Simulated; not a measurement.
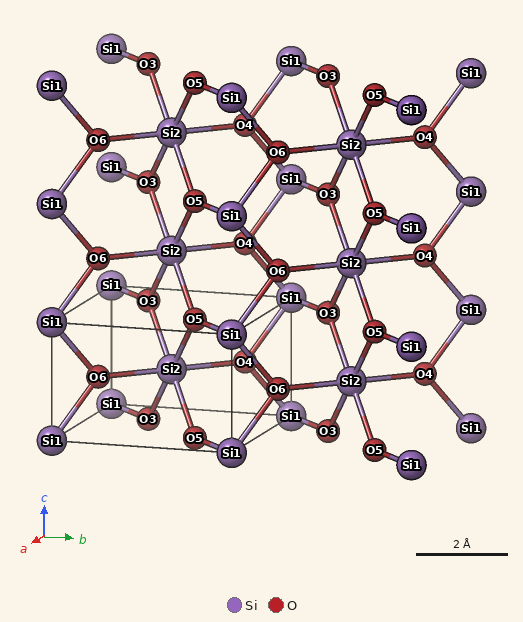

Fig. 1: The input geometry (ball-and-stick view of the cell of the calculation, repeated 1 × 2 × 3, seen slightly off an axis; atoms are numbered from 1 in the order of the input).

# Band-structure calculation, with input and output: SiO$_{2}$

- system: SiO$_{2}$ (6 atoms in the cell)
- method: DFT, PBEsol, all-electron LAPW, scalar-relativistic, no spin polarisation

The structure derives from an entry of the Crystallography Open Database. Figures and captions count atoms from 1; the log counts them from 0 in places.

### What the program printed
```
Si: projections on atomic orbitals take those of the free atom 1s2 2s2 2p6 3s2 3p2, of charge +0.00 (hamiltonian.pseudopotentials.projection_atoms)
O: projections on atomic orbitals take those of the free atom 1s2 2s2 2p4, of charge +0.00 (hamiltonian.pseudopotentials.projection_atoms)
LAPW: plane waves up to 10.983 Å⁻¹, error target 1.0e-3 eV per atom; small_component_spin mean_spin; O in spheres of 0.855 Å, 8 of its electrons in bands, Dirac shells []; Si in spheres of 0.901 Å, 12 of its electrons in bands, Dirac shells [] (how accurate: hamiltonian.pseudopotentials.lapw.basis_error, Limitations)
Engine: dft, aarch64-unknown-linux-gnu
Pseudopotentials: kind: all_electron
Pseudopotential: Si, LAPW, valence charge 12, lapw/all_electron/scalar/gaussian/Si, Koelling and Harmon's equation, gaussian nucleus
Pseudopotential: O, LAPW, valence charge 8, lapw/all_electron/scalar/gaussian/O, Koelling and Harmon's equation, gaussian nucleus
Functional definition: PBEsol
  exchange = pbesol_x
  correlation = pbesol_c
Crystal: 6 atoms, lattice volume = 46.615 Å³
Basis set: ecut = 459.62433019274533 eV, 1057 PW (Γ), exchange–correlation at level 2
Bands: 34, of which v1, the nominal top of the filled ones, is band 28 counted from 1 (27 counted from 0)
Symmetry: 16 space group operations
Space group: P42/mnm (ITA 136), of the structure as read, at distance tolerance 3.6e-5 Å
k-points: 50 of 324
Non-local potential: Si, projectors of the file, none
Non-local potential: O, projectors of the file, none
Initial density: superposition of atomic densities (chi_scale 0.1, normalization cell, long waves kept (reshape's long-wave potential 0.00 eV rms))
Initial wavefunctions: plane waves of lowest kinetic energy (no species holds an atomic orbital)
Functional: x = pbesol(κ = 0.804, μ = 0.12345679012345678), c = pbesol(β = 0.046)
iter 1 solved again at ethr=1.40e-2 eV; its pass at ethr=1.00e-1 eV (dr2=7.85e0 eV) is discarded
SCF iter   1: F=—  HF=-23933.964837 eV  |F-HF|=—  |Δ(HF+E_count)|=         —  Δρ=1.45e-1  dr2=7.84e0  ethr=1.40e-2  ⟨swp⟩=2.0  Hψ=11716  notcnv=0
preconditioner: auto → Resta (q_TF=auto, 2.813 Å⁻¹)  ε∞=3.4  [insulator: Δε(μ)=7.272 eV  Ē_g=19.927 eV  σ=0.030 eV  W_gap=1.00  n_scr=18 (ndim 8)  ℏωp=30.8 eV  f_vac=0.000  D(μ)=0.00/eV (n_scr^D=0)  ε∞_Penn≈3.4]
iter 2 solved again at ethr=6.88e-4 eV; its pass at ethr=1.40e-2 eV (dr2=3.85e-1 eV) is discarded
SCF iter   2: F=—  HF=-23929.615170 eV  |F-HF|=—  |Δ(HF+E_count)|=    4.35e0  Δρ=3.66e-2  dr2=3.85e-1  ethr=6.88e-4  ⟨swp⟩=2.3  Hψ=8881  notcnv=0  defer=2
SCF iter   3: F=—  HF=-23929.568454 eV  |F-HF|=—  |Δ(HF+E_count)|=         —  Δρ=2.71e-2  dr2=2.58e-1  ethr=6.88e-4  ⟨swp⟩=2.0  Hψ=5152  notcnv=0  defer=1
the basis was enlarged: its passes take 303.0 KiB over the memory plan, 2 of 2 planned eigensolver slots
SCF iter   4: F=—  HF=-23929.561160 eV  |F-HF|=—  |Δ(HF+E_count)|=   7.29e-3  Δρ=9.93e-3  dr2=3.15e-2  ethr=4.60e-4  ⟨swp⟩=2.0  Hψ=5138  notcnv=0
SCF iter   5: F=—  HF=-23929.560521 eV  |F-HF|=—  |Δ(HF+E_count)|=   6.39e-4  Δρ=2.26e-3  dr2=1.76e-3  ethr=5.62e-5  ⟨swp⟩=2.2  Hψ=5137  notcnv=0
SCF iter   6: F=—  HF=-23929.560651 eV  |F-HF|=—  |Δ(HF+E_count)|=   1.30e-4  Δρ=3.00e-4  dr2=3.65e-5  ethr=3.14e-6  ⟨swp⟩=2.0  Hψ=4869  notcnv=0
SCF iter   7: F=—  HF=-23929.560657 eV  |F-HF|=—  |Δ(HF+E_count)|=   5.18e-6  Δρ=1.87e-5  dr2=1.93e-7  ethr=6.51e-8  ⟨swp⟩=2.1  Hψ=4859  notcnv=0
SCF iter   8: F=-23929.560657 eV  HF=-23929.560657 eV  |F-HF|=1.17e-8  |Δ(HF+E_count)|=   3.24e-8  Δρ=6.07e-6  dr2=1.49e-8  ethr=3.44e-10  ⟨swp⟩=3.0  Hψ=5395  notcnv=0
SCF 1 converged in 8 iterations: F = -23929.560657 eV  dr2 = 1.49e-8
NSCF: frozen V_eff on 113 k-points
SCF converged after 8 iterations
Free energy (F): -23929.560657 eV
Harris-Foulkes:  -23929.560657 eV  (|F-HF|=1.17e-8)
Internal energy: -23929.560657 eV  (E = F + TS)
E sigma→0 (E₀):  -23929.560657 eV
Fermi energy:    14.395742 eV
--- Per-component energies (eV) ---
  E_band       = -5263.074315
  E_kinetic    = 23954.935515
  E_xc         = -2022.894744
  E_electrostatic = -45861.601428  (all electrons and nuclei)
  E_smearing   = -0.000000  (= −TS)
  E_closure    = 0.000000  (closes the sum)
  E_atoms      = -23880.500076  (free atoms, spherical and without spin; not in F)
  Σ components = -23929.560657   (vs F -23929.560657, Δ=0.00e0)
  Basis errors (estimates in eV, not in F): energy 4.9e-4 per atom: plane waves 4.5e-4 (2.7e-4 summed), levels above the bands 6.3e-135, relativity 5.3e-8, radial functions 4.1e-5, core shells 7.1e-12; eigenvalues (radial functions only) 2.5e-6; not estimated: angular momenta, meshes, grids; target (lapw.basis_error) 1.0e-3; muffin-tin radii O 0.855 Å, Si 0.901 Å
--- Forces (eV/Å), atoms counted from 1 ---
  atom   1  Si     0.00000000    -0.00000000     0.00000000
  atom   2  Si     0.00000000     0.00000000     0.00000000
  atom   3  O     -0.13458903    -0.13458903     0.00000000
  atom   4  O      0.13458903    -0.13458903     0.00000000
  atom   5  O      0.13458903     0.13458903     0.00000000
  atom   6  O     -0.13458903     0.13458903     0.00000000
  max |Σ_I F_I| component: 2.78e-17 eV/Å
--- Stress (GPa, compression-positive) ---
        3.699480       0.000000       0.000000
        0.000000       3.699480       0.000000
        0.000000       0.000000       4.279258
  P = ⅓ Tr σ = 3.8927 GPa (38.927 kbar)
--- Band table (eV; the first three rows and the last of 50) ---
  k-point 0: bands = ["-491.5672", "-491.5672", "-491.5672", "-491.5672", "-122.0922", "-122.0921", "-78.4079", "-78.4079", "-78.4027", "-78.4025", "-78.3927", "-78.3927", "-10.9433", "-7.2489", "-7.2489", "-7.0542", "0.7272", "5.1439", "5.1439", "5.2728", "6.1693", "6.4472", "8.4474", "8.4474", "9.0516", "10.7277", "10.7277", "11.6020", "17.1890", "18.1229", "19.9827", "19.9827", "22.5298", "23.2309"]
  k-point 1: bands = ["-491.5672", "-491.5672", "-491.5672", "-491.5672", "-122.0921", "-122.0921", "-78.4079", "-78.4079", "-78.4036", "-78.4033", "-78.3926", "-78.3926", "-10.7773", "-7.1635", "-7.1635", "-7.0327", "0.7872", "5.2830", "5.2830", "5.4547", "5.7011", "6.2143", "7.8842", "7.8842", "8.4673", "10.6059", "10.6059", "11.4520", "17.7921", "19.0209", "20.7039", "20.7039", "21.8865", "23.9381"]
  k-point 2: bands = ["-491.5672", "-491.5672", "-491.5672", "-491.5672", "-122.0919", "-122.0919", "-78.4077", "-78.4077", "-78.4057", "-78.4055", "-78.3924", "-78.3924", "-10.2961", "-7.0381", "-6.9355", "-6.9355", "0.9203", "4.8891", "5.3590", "5.6778", "5.6778", "5.9878", "6.6601", "6.6601", "7.4127", "10.2194", "10.2194", "10.9768", "18.8787", "20.9303", "21.5185", "22.3282", "22.3282", "24.9167"]
  k-point 49: bands = ["-491.5672", "-491.5672", "-491.5672", "-491.5672", "-122.0916", "-122.0916", "-78.4097", "-78.4097", "-78.4074", "-78.4074", "-78.3920", "-78.3920", "-7.9241", "-7.9241", "-6.6929", "-6.6929", "0.8762", "0.8762", "3.4443", "3.4443", "7.0130", "7.0130", "7.0875", "7.0875", "9.8232", "9.8232", "10.0192", "10.0192", "18.8327", "18.8327", "22.4403", "22.4403", "23.2395", "23.2395"]
--- Löwdin populations: 6 sites ---
  site symbol       q [e]
     0     Si     12.3869
     1     Si     12.3869
     2      O      8.7102
     3      O      8.7102
     4      O      8.7102
     5      O      8.7102
  spilling = 0.006424 (of n_electrons = 60.000000)
```

### File dos.tsv
```
# E-E_F[eV]	g_bin_mean(E)[states/eV]	N(E)
# format = dft-dos/2
# fermi_ev = 14.395742
# fermi_mp_grid = 6 6 9
# fermi_mp_shift = 0 0 0
# g_bin_mean(E): the states in a bin one row spacing wide, centred on E, divided by that spacing. States that the method places at a single energy (under output.dos.method: tetrahedron, those of a tetrahedron whose four corners have one energy) are counted whole in the row whose bin holds that energy (on the edge of two bins, in the lower row). The sum of g_bin_mean over a run of rows, times the row spacing, is the number of states from half a spacing under the first of them to half a spacing over the last (a plain sum, not the trapezoid rule).
-14.000000	0.000000e0	3.200000e1
-13.800000	0.000000e0	3.200000e1
-13.600000	6.802881e-2	3.200109e1
-13.400000	5.745317e-1	3.205383e1
-13.200000	9.256287e-1	3.221186e1
-13.000000	1.431005e0	3.243700e1
-12.800000	1.949554e0	3.279398e1
-12.600000	1.693963e0	3.316180e1
-12.400000	1.556439e0	3.348718e1
-12.200000	1.502204e0	3.378796e1
-12.000000	1.621609e0	3.410134e1
-11.800000	1.589371e0	3.443461e1
-11.600000	1.336310e0	3.471887e1
-11.400000	1.193284e0	3.497292e1
-11.200000	1.110154e0	3.519830e1
-11.000000	1.139539e0	3.541848e1
-10.800000	2.019050e0	3.569659e1
-10.600000	2.426548e0	3.622149e1
-10.400000	1.897467e0	3.661990e1
-10.200000	1.838661e0	3.699156e1
-10.000000	1.689182e0	3.734434e1
-9.800000	1.782264e0	3.768396e1
-9.600000	2.135178e0	3.807569e1
-9.400000	2.348352e0	3.851156e1
-9.200000	2.890592e0	3.907057e1
-9.000000	2.669327e0	3.960715e1
-8.800000	2.802396e0	4.015597e1
-8.600000	2.722545e0	4.072208e1
-8.400000	2.580612e0	4.123961e1
-8.200000	2.677921e0	4.176143e1
-8.000000	2.464355e0	4.229109e1
-7.800000	2.173955e0	4.275150e1
-7.600000	2.088290e0	4.316675e1
-7.400000	2.541666e0	4.361594e1
-7.200000	3.208934e0	4.421068e1
-7.000000	2.846464e0	4.482571e1
-6.800000	2.638847e0	4.535647e1
-6.600000	4.129838e0	4.599741e1
-6.400000	5.213245e0	4.696981e1
-6.200000	3.892824e0	4.794411e1
-6.000000	2.727699e0	4.859015e1
-5.800000	2.201312e0	4.903084e1
-5.600000	2.368288e0	4.951332e1
-5.400000	2.527864e0	4.994089e1
-5.200000	3.457119e0	5.053296e1
-5.000000	3.831036e0	5.129791e1
-4.800000	2.877570e0	5.199734e1
-4.600000	3.365212e0	5.255368e1
-4.400000	4.823247e0	5.340430e1
-4.200000	3.574038e0	5.428743e1
-4.000000	2.988112e0	5.494741e1
-3.800000	1.732114e0	5.542322e1
-3.600000	9.531081e-1	5.567539e1
-3.400000	6.131321e-1	5.582711e1
-3.200000	3.908012e-1	5.592399e1
-3.000000	1.907427e-1	5.598755e1
-2.800000	8.471396e-3	5.600000e1
-2.600000	0.000000e0	5.600000e1
-2.400000	0.000000e0	5.600000e1
-2.200000	0.000000e0	5.600000e1
-2.000000	0.000000e0	5.600000e1
-1.800000	0.000000e0	5.600000e1
-1.600000	0.000000e0	5.600000e1
-1.400000	0.000000e0	5.600000e1
-1.200000	0.000000e0	5.600000e1
-1.000000	0.000000e0	5.600000e1
-0.800000	0.000000e0	5.600000e1
-0.600000	0.000000e0	5.600000e1
-0.400000	0.000000e0	5.600000e1
-0.200000	0.000000e0	5.600000e1
0.000000	0.000000e0	5.600000e1
0.200000	0.000000e0	5.600000e1
0.400000	0.000000e0	5.600000e1
0.600000	0.000000e0	5.600000e1
0.800000	0.000000e0	5.600000e1
1.000000	0.000000e0	5.600000e1
1.200000	0.000000e0	5.600000e1
1.400000	0.000000e0	5.600000e1
1.600000	0.000000e0	5.600000e1
1.800000	0.000000e0	5.600000e1
2.000000	0.000000e0	5.600000e1
2.200000	0.000000e0	5.600000e1
2.400000	0.000000e0	5.600000e1
2.600000	0.000000e0	5.600000e1
2.800000	5.242773e-4	5.600000e1
3.000000	1.191551e-2	5.600076e1
3.200000	4.430769e-2	5.600580e1
3.400000	1.007772e-1	5.601991e1
3.600000	1.523986e-1	5.604560e1
3.800000	2.019417e-1	5.608063e1
4.000000	2.957749e-1	5.612893e1
4.200000	4.481624e-1	5.620208e1
4.400000	6.465006e-1	5.630934e1
4.600000	1.176146e0	5.647943e1
4.800000	1.816263e0	5.678297e1
5.000000	2.203266e0	5.718993e1
5.200000	2.708161e0	5.767683e1
5.400000	2.448462e0	5.822476e1
5.600000	1.995442e0	5.865314e1
5.800000	1.839876e0	5.904429e1
6.000000	1.488538e0	5.936690e1
6.200000	1.525156e0	5.966745e1
6.400000	1.547139e0	5.997430e1
6.600000	1.645763e0	6.029134e1
6.800000	1.482838e0	6.061482e1
7.000000	1.295075e0	6.088712e1
7.200000	1.325110e0	6.114346e1
7.400000	1.922788e0	6.144763e1
7.600000	2.455427e0	6.190478e1
7.800000	2.041388e0	6.236457e1
8.000000	2.174342e0	6.276451e1
```

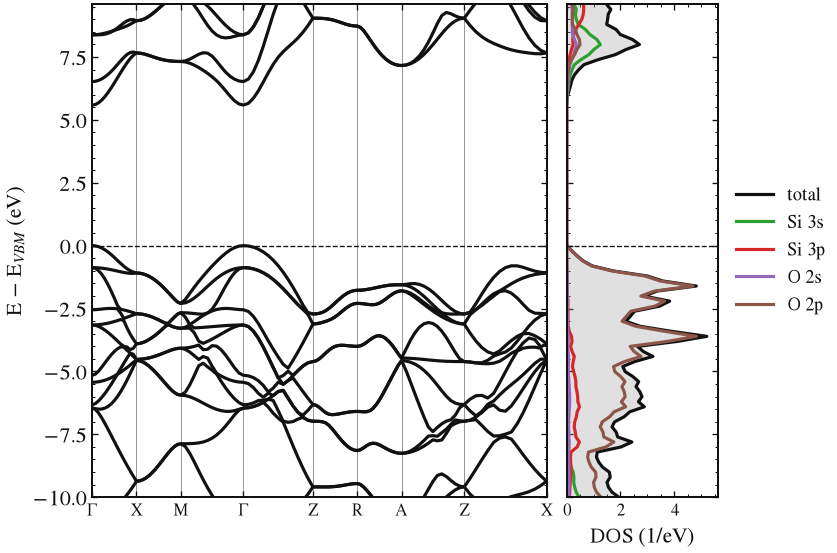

Fig. 2: Band structure along Γ–X–M–Γ–Z–R–A–Z–X and density of states (projected on atomic shells), with energies from the valence-band top. There is a gap of 5.59 eV on this path, direct, at Γ.

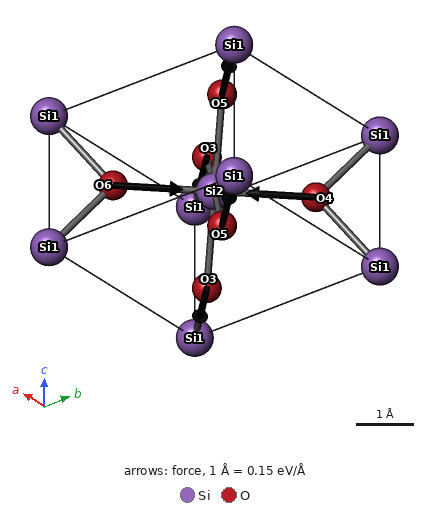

Fig. 3: Forces on the atoms as black arrows (ball-and-stick view of the cell of the calculation, seen at an oblique angle; atoms are numbered from 1 in the order of the input). The largest act on all 4 O atoms (0.19 eV/Å). The geometry is not a stationary point of this energy.

The run was set up as follows.

### The input
```yaml
crystal:
  lattice:
    - [4.1801, 0.0, 0.0]
    - [0.0, 4.1801, 0.0]
    - [0.0, 0.0, 2.6678]
  atoms:
    - { symbol: Si, position: [0.0, 0.0, 0.0] }
    - { symbol: Si, position: [0.5, 0.5, 0.5] }
    - { symbol: O, position: [0.3067, 0.3067, 0.0] }
    - { symbol: O, position: [0.1933, 0.8067, 0.5] }
    - { symbol: O, position: [0.6933, 0.6933, 0.0] }
    - { symbol: O, position: [0.8067, 0.1933, 0.5] }
kpoints:
  mp_grid: { grid: [6, 6, 9] }
  band_path:
    path:
      - [0.0, 0.0, 0.0]
      - [0.0, 0.5, 0.0]
      - [0.5, 0.5, 0.0]
      - [0.0, 0.0, 0.0]
      - [0.0, 0.0, 0.5]
      - [0.0, 0.5, 0.5]
      - [0.5, 0.5, 0.5]
      - [0.0, 0.0, 0.5]
      - [0.0, 0.5, 0.0]
    npoints: 14
scf:
  occupations: { method: fermi_dirac, width: 0.03 }
hamiltonian:
  xc: pbesol
  pseudopotentials: { kind: all_electron, lapw: { basis_error: 0.001 } }
output:
  forces: true
  stress: true
  eigenvalues: true
  populations: true
  dos: { projected: true, de: 0.2, e_range: [-14, 8] }
```

Command:
```bash
dft run input.yaml --threads 2 --pin off --max-ram 8192MiB --backend cpu --events-out ev --progress --plain --runs-dir out
```

### Key numbers

- outcome: converged
- space group (tolerance 0.01 Å): P4₂/mnm (136)
- electrons in bands (core shells apart): 56
- free energy: −23929.5607 eV
- Fermi energy: 14.396 eV
- gap on the k-point mesh: 5.59 eV
- pressure: 3.89 GPa
- largest force (length of the vector): 0.190 eV/Å
- hardware: 2 threads of Arm Neoverse N1, 112 GiB of memory available, shared host
- wall time: 79 s (CPU time 2.6 min)
- peak memory: 0.57 GiB
